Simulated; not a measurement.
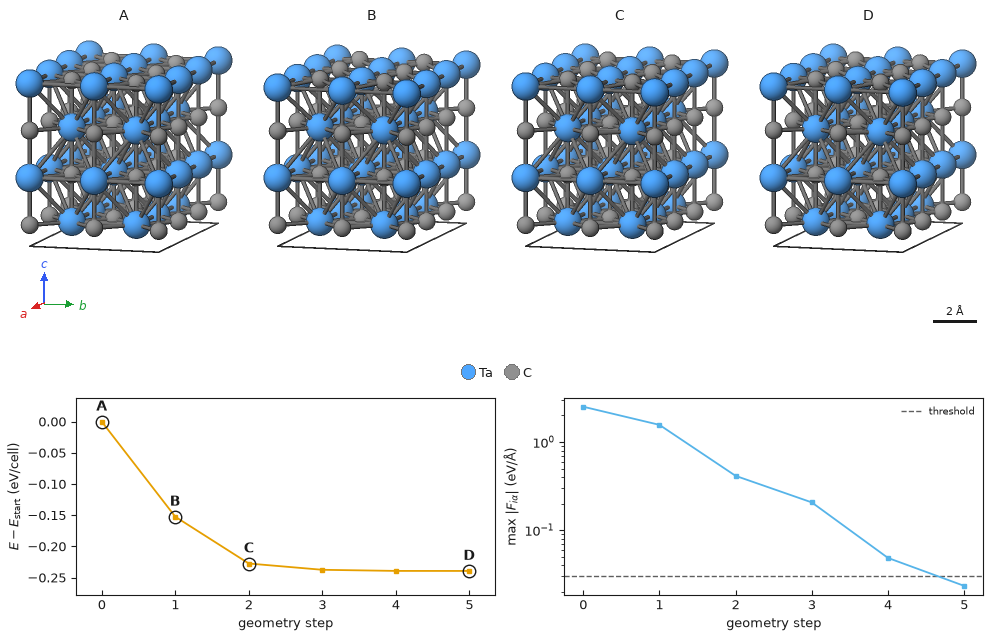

Frames of a constrained relaxation of a slab of composition TaC (cut from the Fm-3m phase), marked on the history of the run. The picture is a ball-and-stick view of the 3 × 2 repeat of the cell, outlined in the plane, without the vacuum, seen slightly off an axis.

Case: clean slab, lower half held. The slab is the (1 0 0) face of TaC. 4 atoms are held fixed.

These are results of DFT PBEsol, scalar-relativistic, plane waves, PAW, not measurements. Settings: plane-wave cutoff 420 eV; k-point mesh 9 × 9 × 1; occupations gaussian; smearing width 0.1 eV; no spin polarisation; dipole correction; atoms relaxed in a fixed cell; force threshold 0.03 eV/Å; at most 70 steps.

Question: Describe the path.

Answer: The largest move is that of a Ta atom, 0.15 Å along the normal (−c). By element the largest moves are Ta 0.15 Å, C 0.03 Å. The cell doesn't change. Near-neighbour distances that change, for instance: C–Ta 2.220 → 2.054 Å, C–Ta 2.220 → 2.317 Å, C–Ta 2.220 → 2.153 Å, Ta–Ta 3.139 → 3.083 Å. Bond angles that change, for instance: Ta–C–Ta 180.0° → 170.8°, Ta–C–Ta 90.0° → 85.4°, Ta–C–Ta 180.0° → 175.6°. After 5 geometry steps the energy has fallen by 0.239 eV per cell of the calculation. The largest force component left free by the constraints goes from 2.5 to 0.023 eV/Å. Cost: 45 s on 2 threads of Arm Neoverse V2, with other jobs on the host, peak memory 0.49 GiB. From step 0 to 1: a Ta atom moves most (0.20 Å), energy −0.152 eV per cell of the calculation. From step 1 to 2: a Ta atom moves most (0.05 Å), energy −75.0 meV per cell of the calculation. From step 2 to 5: a Ta atom moves most (0.03 Å), energy −11.9 meV per cell of the calculation.

| step | E − E(0), meV/atom | largest force component, eV/Å |
| --- | --- | --- |
| 0 | 0.00 | 2.5151 |
| 1 | -19.05 | 1.5655 |
| 2 | -28.42 | 0.4130 |
| 3 | -29.68 | 0.2063 |
| 4 | -29.90 | 0.0483 |
| 5 | -29.91 | 0.0233 |
